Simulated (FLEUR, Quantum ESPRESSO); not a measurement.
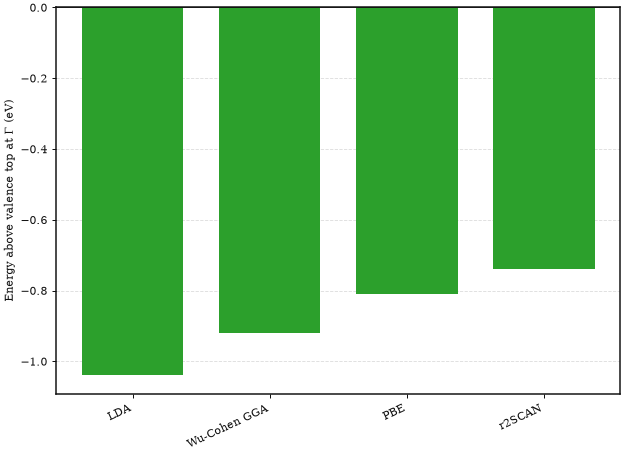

Lowest conduction level at Γ, counted from the valence-band top at Γ, by several methods on one cell of zincblende HgTe, space group F-43m, 2 atoms in the primitive cell; cubic a = 6.555 Å. All runs are without spin-orbit coupling and carry no moments. A negative value at Γ means that the s-like level, then filled, lies under the p-like triplet: the bands are inverted and there is no gap.

| method | program | Γ (eV) |
| --- | --- | --- |
| LDA | Quantum ESPRESSO | −1.04 |
| Wu-Cohen GGA | FLEUR | −0.92 |
| PBE | Quantum ESPRESSO | −0.81 |
| r2SCAN | Quantum ESPRESSO | −0.74 |

Question: Estimate the SCAN values. It was run as: SCAN, all-electron, 7×7×7 k mesh, Fermi-Dirac smearing of 0.05 eV (FLEUR MaX-R8.1 (later development tree)).

Answer: SCAN gives −0.99 eV at Γ, which is −0.18 eV from PBE at Γ.

Question: How do the methods rank at Γ?

Answer: From low to high: LDA −1.04, SCAN −0.99, Wu-Cohen GGA −0.92, PBE −0.81, r2SCAN −0.74 eV. Too close to rank are LDA against SCAN (different programs, potentials and cutoffs) and PBE against r2SCAN (different potentials, meshes and cutoffs).

Settings. LDA: GBRV 1.5 LDA, 7×7×7 k mesh, 612 eV cutoff, Fermi-Dirac smearing of 0.05 eV (Quantum ESPRESSO 7.5). Wu-Cohen GGA: all-electron, 7×7×7 k mesh, Fermi-Dirac smearing of 0.05 eV (FLEUR MaX-R8.1 (later development tree)). PBE: SSSP 1.3 efficiency PBE, 7×7×7 k mesh, 816 eV cutoff, Fermi-Dirac smearing of 0.05 eV (Quantum ESPRESSO). r2SCAN: SG15 PBE 1.2, 5×5×5 k mesh, 952 eV cutoff, Fermi-Dirac smearing of 0.05 eV (Quantum ESPRESSO).

These are five of the 13 methods that were run on this cell. Runs that lie over 0.07 eV from the median of the programs for their method weren't drawn. The runs come from different programs and meshes, which adds differences of its own. Spin-orbit coupling is left out, which matters for Hg and Te. SCAN: the meta-GGA is that of a development version, with a GGA for the radial functions and cores and without core tails. r2SCAN: the k mesh is coarse. r2SCAN: the potentials were made for another functional.

Timing: 5 timed runs behind this (inputs of 2 atoms), on 1 to 2 threads or MPI ranks of various AMD EPYC and Arm Neoverse processors. Of these: LDA single point in Quantum ESPRESSO, 8.8 s on one thread; PBE single point in Quantum ESPRESSO, 37 s on one thread; r2SCAN single point in Quantum ESPRESSO, 6.2 min on 2 MPI ranks. This isn't a like-for-like benchmark. The hosts were shared with other jobs, which can slow a run.
